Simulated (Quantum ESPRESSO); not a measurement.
# AlRh (Pm-3m) in Quantum ESPRESSO: reference runs

Reference runs on AlRh: the cell as given and a disturbed copy, and energy against volume gives the equilibrium volume and stiffness.

Program: Quantum ESPRESSO 7.5. These are calculated values, not measurements. Logs are shortened: lines on timing, memory, paths and dates and some standing lists are left out, and cuts for length are marked.

**1. The structure**

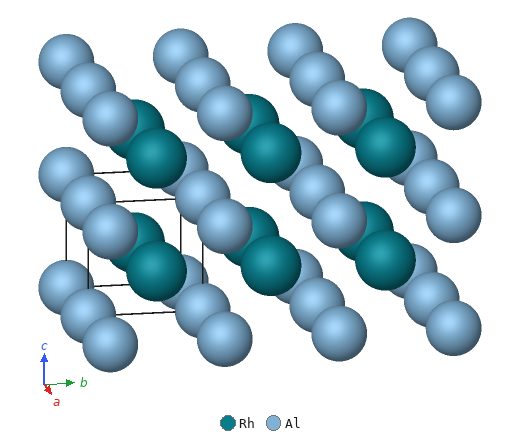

The structure, seen slightly off an axis (rhodium blue, aluminium light blue).

The cell comes from a database or a generator and needn't be the stable form of this composition.

**2. Single point, PBE**

File pw.in:

```
&CONTROL
  calculation = 'scf'
  prefix = 'pwscf'
  outdir = './tmp'
  pseudo_dir = './pseudo'
  tprnfor = .true.
  tstress = .true.
  disk_io = 'low'
/
&SYSTEM
  ibrav = 0
  nat = 2
  ntyp = 2
  ecutwfc = 60
  ecutrho = 440
  nbnd = 16
  occupations = 'smearing'
  smearing = 'fd'
  degauss = 0.00367493
/
&ELECTRONS
  conv_thr = 4d-10
  electron_maxstep = 120
  mixing_beta = 0.5
/
ATOMIC_SPECIES
Rh   102.9055 Rh_ONCV_PBE-1.0.oncvpsp.upf
Al    26.9815 Al.pbe-n-kjpaw_psl.1.0.0.UPF
CELL_PARAMETERS angstrom
   2.9773224700    0.0000000000    0.0000000000
   0.0000000000    2.9773224700    0.0000000000
   0.0000000000    0.0000000000    2.9773224700
ATOMIC_POSITIONS crystal
Rh     0.5000000000    0.5000000000    0.5000000000
Al     0.0000000000    0.0000000000    0.0000000000
K_POINTS automatic
9 9 9 0 0 0
```

File pp_density.in:

```
&INPUTPP
  prefix = 'pwscf'
  outdir = './tmp'
  filplot = 'density.dat'
  plot_num = 0
/
&PLOT
  nfile = 1
  filepp(1) = 'density.dat'
  iflag = 3
  output_format = 6
  fileout = 'density.cube'
/
```

File pp_potential.in:

```
&INPUTPP
  prefix = 'pwscf'
  outdir = './tmp'
  filplot = 'potential.dat'
  plot_num = 11
/
&PLOT
  nfile = 1
  filepp(1) = 'potential.dat'
  iflag = 3
  output_format = 6
  fileout = 'potential.cube'
/
```

Potentials or basis: SSSP 1.3 efficiency PBE.

The run is started by

```console
OMP_NUM_THREADS=1 pw.x -in pw.in > pw.out
OMP_NUM_THREADS=1 pp.x -in pp_density.in > pp_density.out
OMP_NUM_THREADS=1 pp.x -in pp_potential.in > pp_potential.out
```

pw.out:

```text
This program is part of the open-source Quantum ESPRESSO suite
     for quantum simulation of materials; please cite
         "P. Giannozzi et al., J. Phys.:Condens. Matter 21 395502 (2009);
         "P. Giannozzi et al., J. Phys.:Condens. Matter 29 465901 (2017);
         "P. Giannozzi et al., J. Chem. Phys. 152 154105 (2020);
     in publications or presentations arising from this work. More details at

     file Al.pbe-n-kjpaw_psl.1.0.0.UPF: wavefunction(s)  3S 3P renormalized
     Message from routine setup:
     using ibrav=0 with symmetry is DISCOURAGED, use correct ibrav instead

     G-vector sticks info
     --------------------
     sticks:   dense  smooth     PW     G-vecs:    dense   smooth      PW
     Sum        1101     593    185                27633    11075    1935

     Using Slab Decomposition

     bravais-lattice index     =            0
     lattice parameter (alat)  =       5.6263  a.u.
     unit-cell volume          =     178.1042 (a.u.)^3
     number of atoms/cell      =            2
     number of atomic types    =            2
     number of electrons       =        20.00
     number of Kohn-Sham states=           16
     kinetic-energy cutoff     =      60.0000  Ry
     charge density cutoff     =     440.0000  Ry
     scf convergence threshold =      4.0E-10
     mixing beta               =       0.5000
     number of iterations used =            8  plain     mixing
     Exchange-correlation= SLA  PW   PBX  PBC
                           (   1   4   3   4   0   0   0)

     celldm(1)=   5.626324  celldm(2)=   0.000000  celldm(3)=   0.000000
     celldm(4)=   0.000000  celldm(5)=   0.000000  celldm(6)=   0.000000

     crystal axes: (cart. coord. in units of alat)
               a(1) = (   1.000000   0.000000   0.000000 )
               a(2) = (   0.000000   1.000000   0.000000 )
               a(3) = (   0.000000   0.000000   1.000000 )

     reciprocal axes: (cart. coord. in units 2 pi/alat)
               b(1) = (  1.000000  0.000000  0.000000 )
               b(2) = (  0.000000  1.000000  0.000000 )
               b(3) = (  0.000000  0.000000  1.000000 )

     PseudoPot. # 1 for Rh read from file:
     Rh_ONCV_PBE-1.0.oncvpsp.upf
     Pseudo is Norm-conserving, Zval = 17.0
     Generated using ONCVPSP code by D. R. Hamann
     Using radial grid of 1442 points,  6 beta functions with:
                l(1) =   0
                l(2) =   0
                l(3) =   1
                l(4) =   1
                l(5) =   2
                l(6) =   2

     PseudoPot. # 2 for Al read from file:
     Al.pbe-n-kjpaw_psl.1.0.0.UPF
     Pseudo is Projector augmented-wave + core cor, Zval =  3.0
     Generated using "atomic" code by A. Dal Corso  v.5.1
     Shape of augmentation charge: PSQ
     Using radial grid of 1135 points,  6 beta functions with:
                l(1) =   0
                l(2) =   0
                l(3) =   1
                l(4) =   1
                l(5) =   2
                l(6) =   2
     Q(r) pseudized with 0 coefficients

     atomic species   valence    mass     pseudopotential
     Rh               17.00   102.90550     Rh( 1.00)
     Al                3.00    26.98150     Al( 1.00)

     48 Sym. Ops., with inversion, found

   Cartesian axes

     site n.     atom                  positions (alat units)
         1        Rh     tau(   1) = (   0.5000000   0.5000000   0.5000000  )
         2        Al     tau(   2) = (   0.0000000   0.0000000   0.0000000  )

     number of k points=    35  Fermi-Dirac smearing, width (Ry)=  0.0037
                       cart. coord. in units 2pi/alat
        k(    1) = (   0.0000000   0.0000000   0.0000000), wk =   0.0027435
        k(    2) = (   0.0000000   0.0000000   0.1111111), wk =   0.0164609
        k(    3) = (   0.0000000   0.0000000   0.2222222), wk =   0.0164609
        k(    4) = (   0.0000000   0.0000000   0.3333333), wk =   0.0164609
        k(    5) = (   0.0000000   0.0000000   0.4444444), wk =   0.0164609
        k(    6) = (   0.0000000   0.1111111   0.1111111), wk =   0.0329218
[... 27 lines left out ...]
        k(   34) = (   0.3333333   0.4444444   0.4444444), wk =   0.0658436
        k(   35) = (   0.4444444   0.4444444   0.4444444), wk =   0.0219479

     Dense  grid:    27633 G-vectors     FFT dimensions: (  40,  40,  40)

     Smooth grid:    11075 G-vectors     FFT dimensions: (  27,  27,  27)

     Initial potential from superposition of free atoms

     starting charge      19.9973, renormalised to      20.0000
     Starting wfcs are   14 randomized atomic wfcs +    2 random wfcs

     Self-consistent Calculation

     iteration #  1     ecut=    60.00 Ry     beta= 0.50
     Davidson diagonalization with overlap
     ethr =  1.00E-02,  avg # of iterations =  4.1

     Threshold (ethr) on eigenvalues was too large:
     Diagonalizing with lowered threshold

     Davidson diagonalization with overlap
     ethr =  4.83E-04,  avg # of iterations =  1.2

     total energy              =    -256.56046289 Ry
     estimated scf accuracy    <       0.09518715 Ry

     iteration #  2     ecut=    60.00 Ry     beta= 0.50
     Davidson diagonalization with overlap
     ethr =  4.76E-04,  avg # of iterations =  2.0

     total energy              =    -256.58007540 Ry
     estimated scf accuracy    <       0.05334347 Ry

     iteration #  3     ecut=    60.00 Ry     beta= 0.50
     Davidson diagonalization with overlap
     ethr =  2.67E-04,  avg # of iterations =  1.5

     total energy              =    -256.58875609 Ry
     estimated scf accuracy    <       0.00211342 Ry

     iteration #  4     ecut=    60.00 Ry     beta= 0.50
     Davidson diagonalization with overlap
     ethr =  1.06E-05,  avg # of iterations =  3.1

     total energy              =    -256.58906291 Ry
     estimated scf accuracy    <       0.00006112 Ry

     iteration #  5     ecut=    60.00 Ry     beta= 0.50
     Davidson diagonalization with overlap
     ethr =  3.06E-07,  avg # of iterations =  2.5

     total energy              =    -256.58907295 Ry
     estimated scf accuracy    <       0.00001148 Ry

     iteration #  6     ecut=    60.00 Ry     beta= 0.50
     Davidson diagonalization with overlap
     ethr =  5.74E-08,  avg # of iterations =  1.5

     total energy              =    -256.58907432 Ry
     estimated scf accuracy    <       0.00000004 Ry

     iteration #  7     ecut=    60.00 Ry     beta= 0.50
     Davidson diagonalization with overlap
     ethr =  2.05E-10,  avg # of iterations =  3.6

     total energy              =    -256.58907435 Ry
     estimated scf accuracy    <       0.00000001 Ry

     iteration #  8     ecut=    60.00 Ry     beta= 0.50
     Davidson diagonalization with overlap
     ethr =  7.30E-11,  avg # of iterations =  1.4

     total energy              =    -256.58907436 Ry
     estimated scf accuracy    <          5.4E-10 Ry

     iteration #  9     ecut=    60.00 Ry     beta= 0.50
     Davidson diagonalization with overlap
     ethr =  2.71E-12,  avg # of iterations =  2.1

     End of self-consistent calculation

          k = 0.0000 0.0000 0.0000 (  1365 PWs)   bands (ev):

   -61.3755 -29.2236 -29.2236 -29.2236   6.7213  12.5744  12.5744  15.8138
    15.8138  15.8138  22.6552  22.6552  22.6552  27.1079  27.1079  31.4336

          k = 0.0000 0.0000 0.1111 (  1370 PWs)   bands (ev):

   -61.3743 -29.2410 -29.2222 -29.2222   6.9543  12.6472  12.6500  15.5910
    15.5910  15.8376  21.4636  23.0692  23.0692  26.7352  28.0087  32.2171

          k = 0.0000 0.0000 0.2222 (  1390 PWs)   bands (ev):

   -61.3712 -29.2850 -29.2185 -29.2185   7.6304  12.7355  12.8404  15.0997
    15.0997  15.8985  19.5864  24.1368  24.1368  25.8540  29.0251  33.5435

          k = 0.0000 0.0000 0.3333 (  1390 PWs)   bands (ev):

   -61.3677 -29.3346 -29.2144 -29.2144   8.6823  12.4101  13.0775  14.6273
    14.6273  15.9691  18.3005  24.9303  25.5753  25.5753  29.6606  31.3811

          k = 0.0000 0.0000 0.4444 (  1414 PWs)   bands (ev):

   -61.3655 -29.3668 -29.2117 -29.2117   9.9840  11.4063  13.2443  14.3533
    14.3533  16.0159  17.8596  24.3579  27.1445  27.1445  29.4613  29.4617

          k = 0.0000 0.1111 0.1111 (  1382 PWs)   bands (ev):

   -61.3731 -29.2401 -29.2389 -29.2207   7.1832  12.7126  12.7417  15.3476
    15.5676  15.6714  21.6278  22.0200  23.4738  27.0018  28.5600  32.8242

          k = 0.0000 0.1111 0.2222 (  1392 PWs)   bands (ev):

   -61.3700 -29.2833 -29.2357 -29.2171   7.8454  12.8075  12.9383  14.8517
    15.1260  15.7002  19.8524  22.7502  24.5204  26.4355  29.8371  32.4224

          k = 0.0000 0.1111 0.3333 (  1389 PWs)   bands (ev):

   -61.3665 -29.3327 -29.2313 -29.2129   8.8705  12.4564  13.1758  14.5140
    14.6629  15.7762  18.4471  23.7357  25.8392  25.9335  30.2572  30.8567

          k = 0.0000 0.1111 0.4444 (  1404 PWs)   bands (ev):

   -61.3643 -29.3648 -29.2285 -29.2102  10.1379  11.4487  13.3593  14.3743
    14.3923  15.8277  17.8646  24.1768  26.1107  27.5286  28.4967  29.4365

          k = 0.0000 0.2222 0.2222 (  1396 PWs)   bands (ev):

   -61.3670 -29.2804 -29.2776 -29.2134   8.4586  12.8332  13.2367  14.4156
    15.1255  15.3222  19.9328  21.4349  25.5005  26.3462  30.7287  31.5455

          k = 0.0000 0.2222 0.3333 (  1387 PWs)   bands (ev):

   -61.3635 -29.3279 -29.2740 -29.2092   9.3744  12.4731  13.5165  14.3503
    14.7534  15.3365  18.6783  22.0849  25.5941  26.7634  29.2156  31.3386

          k = 0.0000 0.2222 0.4444 (  1398 PWs)   bands (ev):

   -61.3613 -29.3596 -29.2709 -29.2065  10.3994  11.7086  13.7017  14.4810
    14.4935  15.3938  17.8372  23.2003  24.5423  28.0233  28.1994  29.9264

          k = 0.0000 0.3333 0.3333 (  1380 PWs)   bands (ev):

   -61.3601 -29.3234 -29.3213 -29.2050  10.0029  12.3865  14.0108  14.3803
    14.8150  14.9434  18.3793  21.3638  24.4860  27.5118  29.0704  31.4122

          k = 0.0000 0.3333 0.4444 (  1397 PWs)   bands (ev):

   -61.3579 -29.3537 -29.3188 -29.2022  10.4425  12.3334  14.2479  14.6132
    14.6862  14.9578  17.6417  21.9001  23.1275  27.8229  29.0843  31.5809
[... 58 lines left out ...]
   -61.3628 -29.2754 -29.2719 -29.2719   9.1884  13.2607  13.2607  14.6039
    14.6039  14.6063  21.3399  21.3399  22.4879  29.1405  29.1767  29.1767

          k = 0.2222 0.2222 0.3333 (  1404 PWs)   bands (ev):

   -61.3594 -29.3214 -29.2692 -29.2674   9.9502  12.9359  13.1674  14.3114
    14.7360  15.1006  19.6490  22.5660  22.9482  27.2787  27.3095  30.1612

          k = 0.2222 0.2222 0.4444 (  1410 PWs)   bands (ev):

   -61.3572 -29.3528 -29.2660 -29.2644  10.6946  12.3163  13.0375  14.2394
    14.8429  16.0260  18.2161  23.6437  23.8280  25.7185  25.8451  30.4368

          k = 0.2222 0.3333 0.3333 (  1410 PWs)   bands (ev):

   -61.3560 -29.3171 -29.3153 -29.2636  10.4593  12.7179  13.0487  14.3748
    15.2104  15.3356  19.7980  21.4975  23.3468  25.3993  27.9208  28.5993

          k = 0.2222 0.3333 0.4444 (  1402 PWs)   bands (ev):

   -61.3538 -29.3472 -29.3127 -29.2605  10.8226  12.5741  12.8002  14.3688
    15.3602  16.5797  18.4582  21.9989  23.2895  24.5842  26.9009  28.9067

          k = 0.2222 0.4444 0.4444 (  1396 PWs)   bands (ev):

   -61.3516 -29.3437 -29.3434 -29.2575  10.8287  12.6493  12.7518  14.3097
    16.4852  17.1090  18.1971  21.1436  21.7376  24.9847  27.7441  27.9400

          k = 0.3333 0.3333 0.3333 (  1412 PWs)   bands (ev):

   -61.3526 -29.3125 -29.3103 -29.3103  10.8524  12.5150  12.5150  15.3320
    15.3320  15.7728  21.1103  21.1103  21.5678  26.0924  26.4800  26.4800

          k = 0.3333 0.3333 0.4444 (  1409 PWs)   bands (ev):

   -61.3504 -29.3419 -29.3084 -29.3071  11.1256  12.2194  12.3205  15.4022
    15.6638  17.2874  19.2134  21.2997  22.5269  24.6722  25.3398  27.1738

          k = 0.3333 0.4444 0.4444 (  1399 PWs)   bands (ev):

   -61.3482 -29.3385 -29.3383 -29.3045  11.2513  12.0487  12.0923  15.5973
    16.6831  18.1910  19.4725  20.3887  21.4954  24.3950  25.9212  25.9656

          k = 0.4444 0.4444 0.4444 (  1400 PWs)   bands (ev):

   -61.3460 -29.3352 -29.3349 -29.3349  11.5463  11.7492  11.7492  16.7484
    16.7484  19.2500  19.7308  20.6342  20.6342  24.4867  24.4867  24.9145

     the Fermi energy is    17.4690 ev

!    total energy              =    -256.58907436 Ry
     estimated scf accuracy    <          4.1E-12 Ry
     smearing contrib. (-TS)   =      -0.00018231 Ry
     internal energy E=F+TS    =    -256.58889204 Ry

     The total energy is F=E-TS. E is the sum of the following terms:
     one-electron contribution =     -85.94687956 Ry
     hartree contribution      =      53.65563300 Ry
     xc contribution           =     -24.79958727 Ry
     ewald contribution        =    -164.81669187 Ry
     one-center paw contrib.   =     -34.68136634 Ry

     convergence has been achieved in   9 iterations

     Forces acting on atoms (cartesian axes, Ry/au):

     atom    1 type  1   force =     0.00000000    0.00000000    0.00000000
     atom    2 type  2   force =     0.00000000    0.00000000    0.00000000

     Total force =     0.000000     Total SCF correction =     0.000000

     Computing stress (Cartesian axis) and pressure

          total   stress  (Ry/bohr**3)                   (kbar)     P=       42.59
   0.00028951   0.00000000   0.00000000           42.59        0.00        0.00
   0.00000000   0.00028951   0.00000000            0.00       42.59        0.00
   0.00000000   0.00000000   0.00028951            0.00        0.00       42.59

=------------------------------------------------------------------------------=
   JOB DONE.
=------------------------------------------------------------------------------=
```

Run time: 14 s. Hardware: 1 thread of Arm Neoverse V2, shared host; peak memory 0.14 GiB.

What came out:

* Free energy: -3491.0722 eV
* Pressure: 4.3 GPa
* Band gap on the k mesh: none (metal or under the smearing width)

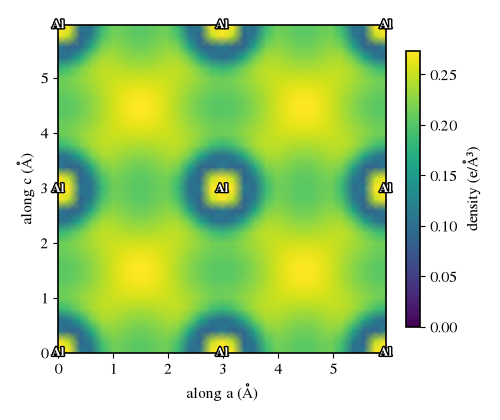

Electron density as the program wrote it (valence pseudo-density) in the ac plane at y = 0.000 (fractional), which holds Al.

**3. Single point, PBE (atoms moved at random, drawn with an rms of 0.05 Å)**

pw.in, as its differences from that of step 2:

```diff
@@ -7,3 +7,3 @@
   tstress = .true.
-  disk_io = 'low'
+  disk_io = 'nowf'
 /
@@ -33,4 +33,4 @@
 ATOMIC_POSITIONS crystal
-Rh     0.5000000000    0.5000000000    0.5000000000
-Al     0.0000000000    0.0000000000    0.0000000000
+Rh     0.5244490000    0.5227810000    0.5110150000
+Al    -0.0072240000    0.0063910000    0.0015550000
 K_POINTS automatic
```

Potentials or basis: SSSP 1.3 efficiency PBE.

The run is started by

```console
OMP_NUM_THREADS=1 pw.x -in pw.in > pw.out
```

Wall time 80 s (1 thread of Arm Neoverse V2, shared host); peak memory 0.25 GiB.

The run converged. Its results:

- Free energy: -3491.0324 eV
- Pressure: 5.2 GPa
- Largest force: 0.731 eV/Å
- Band gap on the k mesh: none (metal or under the smearing width)

Forces in eV/Å, atoms in the order of the input:
```
Rh  -0.624 -0.330 -0.191
Al   0.624  0.330  0.191
```

Stress tensor (GPa, compression positive):
```
4.93 0.73 0.42
0.73 5.23 0.22
0.42 0.22 5.31
```

Levels at points of the mesh, in eV from the Fermi level:
| k point | band 7 | band 8 | band 9 | band 10 | band 11 | band 12 | band 13 | band 14 |
| --- | --- | --- | --- | --- | --- | --- | --- | --- |
| (0.00, 0.00, 0.00) | -4.90 | -1.68 | -1.66 | -1.66 | 5.19 | 5.20 | 5.23 | 9.65 |

**4. Single point, PBE, 12.40 Å³/atom**

pw.in, as its differences from that of step 3:

```diff
@@ -29,8 +29,8 @@
 CELL_PARAMETERS angstrom
-   2.9773224700    0.0000000000    0.0000000000
-   0.0000000000    2.9773224700    0.0000000000
-   0.0000000000    0.0000000000    2.9773224700
+   2.9165437328    0.0000000000    0.0000000000
+   0.0000000000    2.9165437328    0.0000000000
+   0.0000000000    0.0000000000    2.9165437328
 ATOMIC_POSITIONS crystal
-Rh     0.5244490000    0.5227810000    0.5110150000
-Al    -0.0072240000    0.0063910000    0.0015550000
+Rh     0.5000000000    0.5000000000    0.5000000000
+Al     0.0000000000    0.0000000000    0.0000000000
 K_POINTS automatic
```

The run is started by

```console
OMP_NUM_THREADS=1 pw.x -in pw.in > pw.out
```

It took 11 s on 1 thread of Arm Neoverse V2, shared host; peak memory 0.13 GiB.

It converged, with:

```yaml
Free_energy: -3490.9545 eV
Pressure: 19.6 GPa
Band_gap_on_the_k_mesh: none (metal or under the smearing width)
```

**5. Single point, PBE, 12.67 Å³/atom**

pw.in, as its differences from that of step 4:

```diff
@@ -29,5 +29,5 @@
 CELL_PARAMETERS angstrom
-   2.9165437328    0.0000000000    0.0000000000
-   0.0000000000    2.9165437328    0.0000000000
-   0.0000000000    0.0000000000    2.9165437328
+   2.9370834499    0.0000000000    0.0000000000
+   0.0000000000    2.9370834499    0.0000000000
+   0.0000000000    0.0000000000    2.9370834499
 ATOMIC_POSITIONS crystal
```

The run is started by

```console
OMP_NUM_THREADS=1 pw.x -in pw.in > pw.out
```

It took 12 s on 1 thread of Arm Neoverse V2, shared host; peak memory 0.13 GiB.

It converged, with:

- Free energy: -3491.0109 eV
- Pressure: 13.9 GPa
- Band gap on the k mesh: none (metal or under the smearing width)

**6. Single point, PBE, 12.93 Å³/atom**

pw.in, as its differences from that of step 5:

```diff
@@ -29,5 +29,5 @@
 CELL_PARAMETERS angstrom
-   2.9370834499    0.0000000000    0.0000000000
-   0.0000000000    2.9370834499    0.0000000000
-   0.0000000000    0.0000000000    2.9370834499
+   2.9573398379    0.0000000000    0.0000000000
+   0.0000000000    2.9573398379    0.0000000000
+   0.0000000000    0.0000000000    2.9573398379
 ATOMIC_POSITIONS crystal
```

Potentials or basis: SSSP 1.3 efficiency PBE.

The run is started by

```console
OMP_NUM_THREADS=1 pw.x -in pw.in > pw.out
```

Run time: 12 s. Hardware: 1 thread of Arm Neoverse V2, shared host; peak memory 0.13 GiB.

The run converged. Its results:

* Free energy: -3491.0495 eV
* Pressure: 8.8 GPa
* Band gap on the k mesh: none (metal or under the smearing width)

(Continued in part 2 of 2.)
